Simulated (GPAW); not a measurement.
# TiAl3 (Pm-3m) in GPAW: further runs

Runs on TiAl3. Level: PBEsol. Tasks: relaxation of cell and atoms.

Everything below comes from runs of GPAW 26.7.0. Logs are shortened: lines on timing, memory, paths and dates and some standing lists are left out, and cuts for length are marked. The log counts tension as positive stress, the text compression.

## (1) Starting point

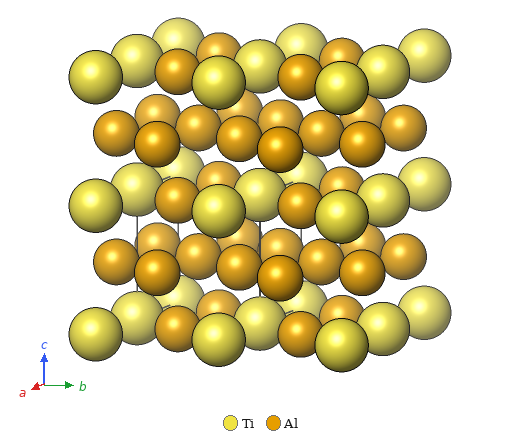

The structure, seen slightly off an axis (titanium yellow, aluminium amber).

The cell comes from a database or a generator and needn't be the stable form of this composition.

## (2) Relaxation of cell and atoms, PBEsol, target pressure 20 GPa, at which the enthalpy is minimised

File run.py:

```python
from ase import Atoms
from ase.filters import FrechetCellFilter
from ase.io import write
from ase.optimize import BFGS
from ase.units import GPa
from gpaw import GPAW, PW, setup_paths

setup_paths.insert(0, '.')

atoms = Atoms(['Ti', 'Al', 'Al', 'Al'],
              cell=[[3.95567125, 0.0, 0.0],
                    [0.0, 3.95567125, 0.0],
                    [0.0, 0.0, 3.95567125]],
              scaled_positions=[[0.0, 0.0, 0.0],
                                [0.0, 0.5, 0.5],
                                [0.5, 0.0, 0.5],
                                [0.5, 0.5, 0.0]],
              pbc=True)

calc = GPAW(mode=PW(600),
            xc='PBEsol',
            kpts={'size': (7, 7, 7), 'gamma': True},
            occupations={'name': 'fermi-dirac', 'width': 0.05},
            nbands=23,
            convergence={'density': 1e-05, 'forces': 0.0001},
            maxiter=150,
            txt='gpaw.txt')
atoms.calc = calc
opt = BFGS(FrechetCellFilter(atoms, scalar_pressure=20 * GPa), trajectory='relax.traj', logfile='-')
done = opt.run(fmax=0.02, steps=60)
calc.write('gs.gpw')
write('result.traj', atoms)
print('Converged:', done)
print('Cell:', atoms.cell.cellpar().round(4))
print('Volume:', round(atoms.get_volume(), 4))
print(atoms.get_scaled_positions().round(5))
```

Potentials or basis: PAW data sets generated in the run's folder for this functional, pw.

On the command line:

```sh
$ gpaw-setup -f PBEsol Al Ti
$ OMP_NUM_THREADS=1 python run.py
```

gpaw.txt:

```text
__  _  _
 | _ |_)|_||  |
 |__||  | ||/\| - 26.7.0

Input parameters:
  mode=PW(ecut=600.0),
  convergence={'density': 1e-05, 'forces': 0.0001},
  kpts=MonkhorstPack(size=(7, 7, 7), gamma=True),
  maxiter=150,
  nbands=23,
  occupations=Occupations(name='fermi-dirac', width=0.05),
  xc=XC(name='PBEsol')

Diagonalizing LCAO Hamiltonian
Converting LCAO to pw mode
   .---------.
  /|         |
 * |         |
 | |         |
 |Al         |
 | .--Al-----.
 |/    Al   /
 Ti--------*

Atoms  # Å, Bohr magnetons
|   | symbol |        x |        y |        z |    initial magnetic moments |
|---|--------|----------|----------|----------|-----------------------------|
| 0 |     Ti | 0.000000 | 0.000000 | 0.000000 | ( 0.0000,  0.0000,  0.0000) |
| 1 |     Al | 0.000000 | 1.977836 | 1.977836 | ( 0.0000,  0.0000,  0.0000) |
| 2 |     Al | 1.977836 | 0.000000 | 1.977836 | ( 0.0000,  0.0000,  0.0000) |
| 3 |     Al | 1.977836 | 1.977836 | 0.000000 | ( 0.0000,  0.0000,  0.0000) |

Unit cell  # Å
| periodic |        x |        y |        z |  lengths |    angles |
|----------|----------|----------|----------|----------|-----------|
|      yes | 3.955671 | 0.000000 | 0.000000 | 3.955671 | 90.000000 |
|      yes | 0.000000 | 3.955671 | 0.000000 | 3.955671 | 90.000000 |
|      yes | 0.000000 | 0.000000 | 3.955671 | 3.955671 | 90.000000 |

Number of symmetries: 48
Symmetry operations  # r_c * U_cc + t_c -> r_c
|    | kind |            matrix            |
|----|------|------------------------------|
|  0 |  E   |  1, 0, 0,  0, 1, 0,  0, 0, 1 |
|  1 |  σ   |  1, 0, 0,  0, 1, 0,  0, 0,-1 |
|  2 |  σ   |  1, 0, 0,  0, 0, 1,  0, 1, 0 |
|  3 |  C4  |  1, 0, 0,  0, 0, 1,  0,-1, 0 |
|  4 |  C4  |  1, 0, 0,  0, 0,-1,  0, 1, 0 |
|  5 |  σ   |  1, 0, 0,  0, 0,-1,  0,-1, 0 |
|  6 |  σ   |  1, 0, 0,  0,-1, 0,  0, 0, 1 |
|  7 |  C2  |  1, 0, 0,  0,-1, 0,  0, 0,-1 |
|  8 |  σ   |  0, 1, 0,  1, 0, 0,  0, 0, 1 |
[... 230 lines left out ...]
No gap
No difference between direct/indirect transitions

Stress tensor  # eV/Ang^3
|        x |        y |        z |
|----------|----------|----------|
| 0.002841 | 0.000000 | 0.000000 |
| 0.000000 | 0.002841 | 0.000000 |
| 0.000000 | 0.000000 | 0.002841 |

Forces  # eV/Ang
|       x |       y |       z |
|---------|---------|---------|
| 0.00000 | 0.00000 | 0.00000 |  # Ti   0
| 0.00000 | 0.00000 | 0.00000 |  # Al   1
| 0.00000 | 0.00000 | 0.00000 |  # Al   2
| 0.00000 | 0.00000 | 0.00000 |  # Al   3

Interpolating wave functions to new cell
   .---------.
  /|         |
 * |         |
 | |         |
[... 548 lines left out ...]
Stress tensor  # eV/Ang^3
|         x |         y |         z |
|-----------|-----------|-----------|
| -0.141371 | -0.000000 |  0.000000 |
| -0.000000 | -0.141371 |  0.000000 |
|  0.000000 |  0.000000 | -0.141371 |

Forces  # eV/Ang
|        x |       y |       z |
|----------|---------|---------|
|  0.00000 | 0.00000 | 0.00000 |  # Ti   0
| -0.00000 | 0.00000 | 0.00000 |  # Al   1
|  0.00000 | 0.00000 | 0.00000 |  # Al   2
|  0.00000 | 0.00000 | 0.00000 |  # Al   3

Interpolating wave functions to new cell

        Al
            Al
             Al
       Ti

Atoms  # Å, Bohr magnetons
|   | symbol |         x |        y |         z |    initial magnetic moments |
|---|--------|-----------|----------|-----------|-----------------------------|
| 0 |     Ti |  0.000000 | 0.000000 | -0.000000 | ( 0.0000,  0.0000,  0.0000) |
| 1 |     Al | -0.000000 | 1.888794 |  1.888794 | ( 0.0000,  0.0000,  0.0000) |
| 2 |     Al |  1.888794 | 0.000000 |  1.888794 | ( 0.0000,  0.0000,  0.0000) |
| 3 |     Al |  1.888794 | 1.888794 |  0.000000 | ( 0.0000,  0.0000,  0.0000) |

Unit cell  # Å
| periodic |         x |        y |         z |  lengths |    angles |
|----------|-----------|----------|-----------|----------|-----------|
|      yes |  3.777588 | 0.000000 | -0.000000 | 3.777588 | 90.000000 |
|      yes | -0.000000 | 3.777588 |  0.000000 | 3.777588 | 90.000000 |
|      yes |  0.000000 | 0.000000 |  3.777588 | 3.777588 | 90.000000 |

Number of symmetries: 48
Symmetry operations  # r_c * U_cc + t_c -> r_c
|    | kind |            matrix            |
|----|------|------------------------------|
|  0 |  E   |  1, 0, 0,  0, 1, 0,  0, 0, 1 |
|  1 |  σ   |  1, 0, 0,  0, 1, 0,  0, 0,-1 |
|  2 |  σ   |  1, 0, 0,  0, 0, 1,  0, 1, 0 |
|  3 |  C4  |  1, 0, 0,  0, 0, 1,  0,-1, 0 |
|  4 |  C4  |  1, 0, 0,  0, 0,-1,  0, 1, 0 |
|  5 |  σ   |  1, 0, 0,  0, 0,-1,  0,-1, 0 |
|  6 |  σ   |  1, 0, 0,  0,-1, 0,  0, 0, 1 |
|  7 |  C2  |  1, 0, 0,  0,-1, 0,  0, 0,-1 |
|  8 |  σ   |  0, 1, 0,  1, 0, 0,  0, 0, 1 |
[... 232 lines left out ...]
Stress tensor  # eV/Ang^3
|         x |         y |         z |
|-----------|-----------|-----------|
| -0.123339 |  0.000000 | -0.000000 |
|  0.000000 | -0.123339 |  0.000000 |
| -0.000000 |  0.000000 | -0.123339 |

Forces  # eV/Ang
|        x |       y |        z |
|----------|---------|----------|
| -0.00000 | 0.00000 | -0.00000 |  # Ti   0
|  0.00000 | 0.00000 |  0.00000 |  # Al   1
|  0.00000 | 0.00000 | -0.00000 |  # Al   2
|  0.00000 | 0.00000 | -0.00000 |  # Al   3

Interpolating wave functions to new cell

        Al
            Al
             Al
       Ti

Atoms  # Å, Bohr magnetons
|   | symbol |         x |        y |         z |    initial magnetic moments |
|---|--------|-----------|----------|-----------|-----------------------------|
| 0 |     Ti | -0.000000 | 0.000000 | -0.000000 | ( 0.0000,  0.0000,  0.0000) |
| 1 |     Al | -0.000000 | 1.887998 |  1.887998 | ( 0.0000,  0.0000,  0.0000) |
| 2 |     Al |  1.887998 | 0.000000 |  1.887998 | ( 0.0000,  0.0000,  0.0000) |
| 3 |     Al |  1.887998 | 1.887998 | -0.000000 | ( 0.0000,  0.0000,  0.0000) |

Unit cell  # Å
| periodic |         x |         y |         z |  lengths |    angles |
|----------|-----------|-----------|-----------|----------|-----------|
|      yes |  3.775995 | -0.000000 |  0.000000 | 3.775995 | 90.000000 |
|      yes | -0.000000 |  3.775995 | -0.000000 | 3.775995 | 90.000000 |
|      yes |  0.000000 |  0.000000 |  3.775995 | 3.775995 | 90.000000 |

Number of symmetries: 48
Symmetry operations  # r_c * U_cc + t_c -> r_c
|    | kind |            matrix            |
|----|------|------------------------------|
|  0 |  E   |  1, 0, 0,  0, 1, 0,  0, 0, 1 |
|  1 |  σ   |  1, 0, 0,  0, 1, 0,  0, 0,-1 |
|  2 |  σ   |  1, 0, 0,  0, 0, 1,  0, 1, 0 |
|  3 |  C4  |  1, 0, 0,  0, 0, 1,  0,-1, 0 |
|  4 |  C4  |  1, 0, 0,  0, 0,-1,  0, 1, 0 |
|  5 |  σ   |  1, 0, 0,  0, 0,-1,  0,-1, 0 |
|  6 |  σ   |  1, 0, 0,  0,-1, 0,  0, 0, 1 |
|  7 |  C2  |  1, 0, 0,  0,-1, 0,  0, 0,-1 |
|  8 |  σ   |  0, 1, 0,  1, 0, 0,  0, 0, 1 |
[... 230 lines left out ...]
Stress tensor  # eV/Ang^3
|         x |         y |         z |
|-----------|-----------|-----------|
| -0.124816 |  0.000000 |  0.000000 |
|  0.000000 | -0.124816 | -0.000000 |
|  0.000000 | -0.000000 | -0.124816 |

Forces  # eV/Ang
|        x |        y |        z |
|----------|----------|----------|
|  0.00000 |  0.00000 | -0.00000 |  # Ti   0
|  0.00000 | -0.00000 |  0.00000 |  # Al   1
| -0.00000 |  0.00000 |  0.00000 |  # Al   2
| -0.00000 |  0.00000 |  0.00000 |  # Al   3

# Writing to gs.gpw (mode='')
```

Run time: 68 s. Hardware: 1 thread of Arm Neoverse V2, shared host; peak memory 0.2 GiB.

Results:

| Item | Value |
| --- | --- |
| Free energy | -20.4934 eV |
| Relaxed volume | 13.46 Å³/atom |
| Relaxed cell | a = 3.776 Å, b = 3.776 Å, c = 3.776 Å, α = 90.00°, β = 90.00°, γ = 90.00° |
| Space group after relaxing | Pm-3m (No. 221) |
| Energy change on relaxing (the enthalpy is what falls) | +111.8 meV/atom |
| Ionic steps | 5 |
| Pressure after relaxing | 20.0 GPa |
| Band gap on the k mesh | none (metal or under the smearing width) |

The path:
```csv
step,energy change (eV),largest force (eV/Å),pressure (GPa),volume (Å³)
1,0.0000,0.0000,-0.46,61.90
2,0.0079,0.0000,1.99,60.60
3,0.5465,0.0000,22.65,53.10
4,0.4384,0.0000,19.76,53.91
5,0.4470,0.0000,20.00,53.84
```

Final structure:
```yaml
crystal:
  lattice:
    - [3.77600, 0.00000, 0.00000]
    - [0.00000, 3.77600, 0.00000]
    - [0.00000, 0.00000, 3.77600]
  atoms:
    - { symbol: Ti, position: [0.00000, 0.00000, 0.00000] }
    - { symbol: Al, position: [0.00000, 0.50000, 0.50000] }
    - { symbol: Al, position: [0.50000, 0.00000, 0.50000] }
    - { symbol: Al, position: [0.50000, 0.50000, 0.00000] }
```

Caveat: the grids may change between steps. Zero-point motion and thermal expansion aren't in these numbers.

## (3) Relaxation of cell and atoms, PBEsol, target pressure 30 GPa, at which the enthalpy is minimised

Changes to run.py since step 2:

```diff
@@ -28,3 +28,3 @@
 atoms.calc = calc
-opt = BFGS(FrechetCellFilter(atoms, scalar_pressure=20 * GPa), trajectory='relax.traj', logfile='-')
+opt = BFGS(FrechetCellFilter(atoms, scalar_pressure=30 * GPa), trajectory='relax.traj', logfile='-')
 done = opt.run(fmax=0.02, steps=60)
```

Potentials or basis: PAW data sets generated in the run's folder for this functional, pw.

On the command line:

```sh
$ gpaw-setup -f PBEsol Al Ti
$ OMP_NUM_THREADS=1 python run.py
```

Wall time 56 s (1 thread of Arm Neoverse V2, shared host); peak memory 0.21 GiB.

Results (log left out):

```
Free energy                                            : -20.0820 eV
Relaxed volume                                         : 12.81 Å³/atom
Relaxed cell                                           : a = 3.714 Å, b = 3.714 Å, c = 3.714 Å, α = 90.00°, β = 90.00°, γ = 90.00°
Space group after relaxing                             : Pm-3m (No. 221)
Energy change on relaxing (the enthalpy is what falls) : +214.5 meV/atom
Ionic steps                                            : 4
Pressure after relaxing                                : 30.2 GPa
Band gap on the k mesh                                 : none (metal or under the smearing width)
```

Step by step:
```tsv
step	energy change (eV)	largest force (eV/Å)	pressure (GPa)	volume (Å³)
1	0.0000	0.0000	-0.46	61.90
2	0.0190	0.0000	3.27	59.98
3	0.7843	0.0000	28.47	51.62
4	0.8579	0.0000	30.17	51.22
```

Final structure:
```
CELL_PARAMETERS angstrom
3.71382 0.00000 0.00000
0.00000 3.71382 0.00000
0.00000 0.00000 3.71382
ATOMIC_POSITIONS crystal
Ti 0.00000 0.00000 0.00000
Al 0.00000 0.50000 0.50000
Al 0.50000 0.00000 0.50000
Al 0.50000 0.50000 0.00000
```

Levels at points of the mesh, in eV from the Fermi level:
| k point | band 7 | band 8 | band 9 | band 10 | band 11 | band 12 | band 13 | band 14 |
| --- | --- | --- | --- | --- | --- | --- | --- | --- |
| (0.00, 0.00, 0.00) | -3.66 | -2.36 | -2.36 | -2.36 | 0.03 | 0.03 | 0.03 | 0.47 |

Caveat: the grids may change between steps; the volume moved by over 15 % within the run, which can make the end points rough. Zero-point motion and thermal expansion aren't in these numbers.
